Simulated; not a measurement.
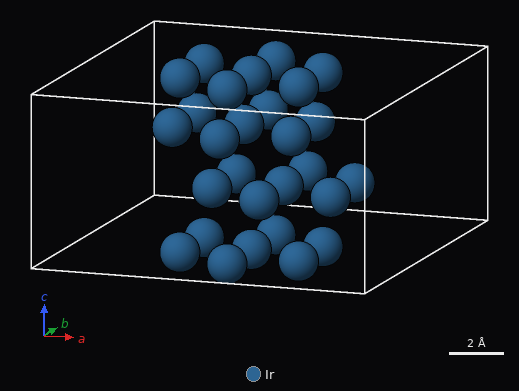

This is the input geometry for a relaxation of a wire of composition Ir. The picture is a spheres-only view of the cell of the calculation, with the vacuum cut short, seen slightly off an axis.

Case: wire along [1 1 1], 21 atoms a period.

The calculation used DFT PBE, scalar-relativistic, plane waves, PAW.

Input
```yaml
crystal:
  lattice:
    - [15.3, 0.0, 0.0]
    - [0.0, 16.1, 0.0]
    - [0.0, 0.0, 6.7041814719]
  atoms:
    - { symbol: Ir, position: [0.3450793405, 0.3725013684, 0.0] }
    - { symbol: Ir, position: [0.6549206595, 0.5424995439, 0.0] }
    - { symbol: Ir, position: [0.5516402198, 0.3725013684, 0.3333333333] }
    - { symbol: Ir, position: [0.5516402198, 0.7124977193, 0.3333333333] }
    - { symbol: Ir, position: [0.4483597802, 0.5424995439, 0.6666666667] }
    - { symbol: Ir, position: [0.3450793405, 0.5424995439, 0.0] }
    - { symbol: Ir, position: [0.6549206595, 0.3725013684, 0.0] }
    - { symbol: Ir, position: [0.5516402198, 0.5424995439, 0.3333333333] }
    - { symbol: Ir, position: [0.4483597802, 0.3725013684, 0.6666666667] }
    - { symbol: Ir, position: [0.4483597802, 0.7124977193, 0.6666666667] }
    - { symbol: Ir, position: [0.5, 0.4575004561, 0.0] }
    - { symbol: Ir, position: [0.3967195603, 0.6274986316, 0.3333333333] }
    - { symbol: Ir, position: [0.2934391206, 0.4575004561, 0.6666666667] }
    - { symbol: Ir, position: [0.7065608794, 0.4575004561, 0.3333333333] }
    - { symbol: Ir, position: [0.6032804397, 0.6274986316, 0.6666666667] }
    - { symbol: Ir, position: [0.5, 0.2875022807, 0.0] }
    - { symbol: Ir, position: [0.5, 0.6274986316, 0.0] }
    - { symbol: Ir, position: [0.3967195603, 0.4575004561, 0.3333333333] }
    - { symbol: Ir, position: [0.2934391206, 0.6274986316, 0.6666666667] }
    - { symbol: Ir, position: [0.7065608794, 0.6274986316, 0.3333333333] }
    - { symbol: Ir, position: [0.6032804397, 0.4575004561, 0.6666666667] }
basis:
  ecutwfc: 420
kpoints:
  mp_grid: { grid: [1, 1, 8] }
hamiltonian:
  xc: pbe
scf:
  occupations: { method: gaussian, width: 0.05 }
output:
  forces: true
  stress: true
  eigenvalues: true
  populations: true
  write_density: true
  write_potential: true
  elf: true
  volumetric_format: npy
relax:
  adjacent_minimum: "off"
  f_tol: 0.02
  max_steps: 45
  cell: { fix: [a, b, alpha, beta, gamma], stress_tol: 0.03 }
```

Command:
```bash
dft run input.yaml --threads 4 --pin off --max-ram 11264MiB --backend cpu --events-out ev --progress --plain --runs-dir out
```

**Where does the relaxation end?**

The energy falls by 3.668 eV per cell of the calculation in 7 accepted moves (8 points after the start). Largest force component: 2.5 eV/Å at the start, 0.02 eV/Å at the end. At 1 point the geometry stayed and the basis and grid were re-selected for the new cell (energy shift of 6.5 meV per cell of the calculation at most each time). The largest moves relative to the centre of the atoms, 0.20 Å, are those of Ir16, Ir19 and Ir20. Along the periodic axis the drawn cell goes c 6.704 → 6.499 Å (−3.1 %). Some distances before and after: Ir2–Ir15 2.737 → 2.446 Å, Ir1–Ir13 2.737 → 2.514 Å, Ir10–Ir17 2.737 → 2.548 Å, Ir12–Ir19 2.737 → 2.558 Å. Bond angles that change, for instance: Ir6–Ir13–Ir18 120.0° → 125.7°, Ir5–Ir13–Ir18 60.0° → 65.3°, Ir6–Ir13–Ir9 90.0° → 94.4°. The run took 18 min on 4 threads of Intel(R) Xeon(R) Processor @ 2.50GHz (Skylake/Cascade Lake), with other jobs on the host, peak memory 5.5 GiB.

Step by step:

```csv
step,"E − E(0), meV/atom","largest force component, eV/Å",note
0,0.00,2.4931,
1,-147.63,0.9798,
2,-166.45,0.3829,
3,-170.69,0.2686,
4,-173.47,0.1251,
5,-174.24,0.0883,
6,-174.90,0.0572,
7,-174.97,0.0198,
8,-174.66,0.0198,"same geometry, new basis"
```

The end point in the same view:

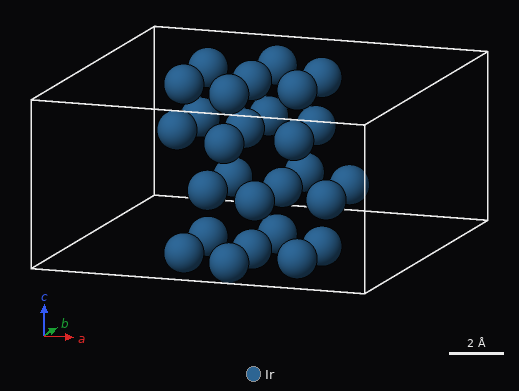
